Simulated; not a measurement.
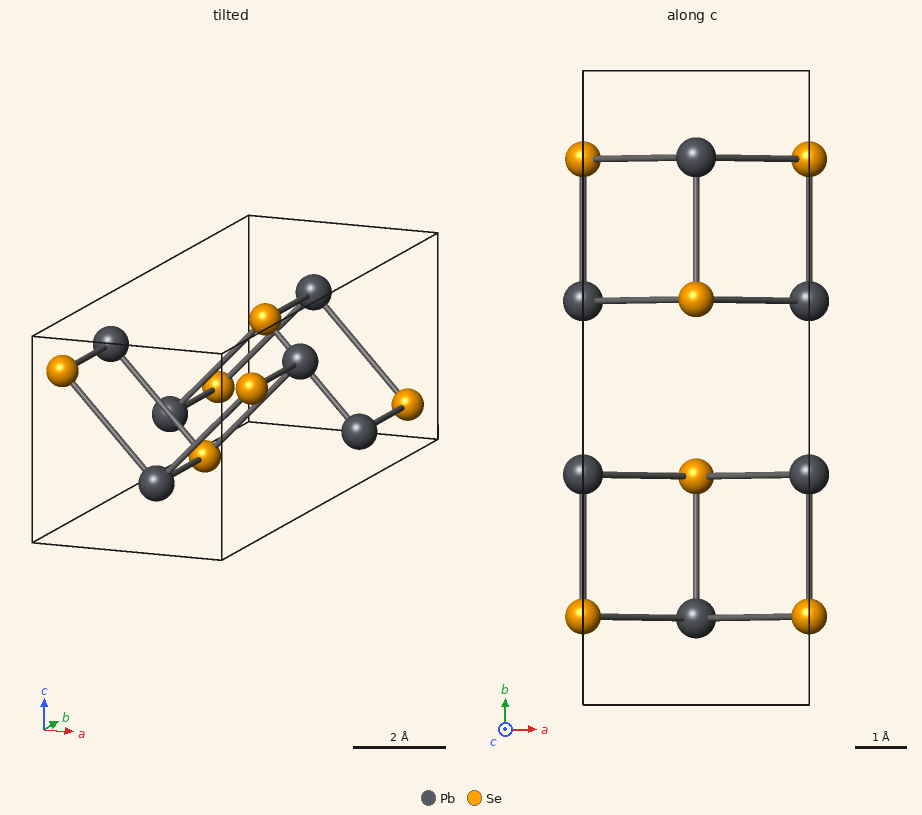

We look at a ball-and-stick model of the crystal slightly off an axis and along the c axis. The conventional unit cell is drawn as a box.

PbSe, space group Cmcm (No. 63), a = 4.446 Å, b = 12.473 Å, c = 4.611 Å, α = 90.00°, β = 90.00°, γ = 90.00°. Starting structure: a structure listed in the Materials Project. The cell was then strained or its atoms displaced on purpose. It was run through an electronic-structure code as a DFT input.

This one geometry was computed with an electronic-structure code (DFT, plane waves, PAW) at three levels of theory: r2SCAN, PBE and HSE06.

How does the band gap change with the level of theory?

PBE: a gap of 1.03 eV, indirect; r2SCAN: a gap of 1.39 eV, indirect; HSE06: a gap of 1.57 eV, indirect.

Collect the results in a table.

| level | cutoff (eV) | k-mesh of the run's cell | gap (eV) | pressure (GPa) |
| --- | --- | --- | --- | --- |
| r2SCAN | 500 | 6×6×6 | 1.39 | -2.6 |
| PBE | 420 | 6×6×6 | 1.03 | -1.5 |
| HSE06 | 420 | 4×4×4 | 1.57 | -2.8 |

Gaps are taken on the k-mesh, the band path or extra points of each run.

Wall time of the runs with 4 atoms in the input: PBE single point, 5 s; r2SCAN single point, 10 s; HSE06 single point, 2.3 min. They ran on 4 threads of Arm Neoverse V1. This isn't a like-for-like benchmark. The hosts were shared, so the times are rough. The program was a development build.
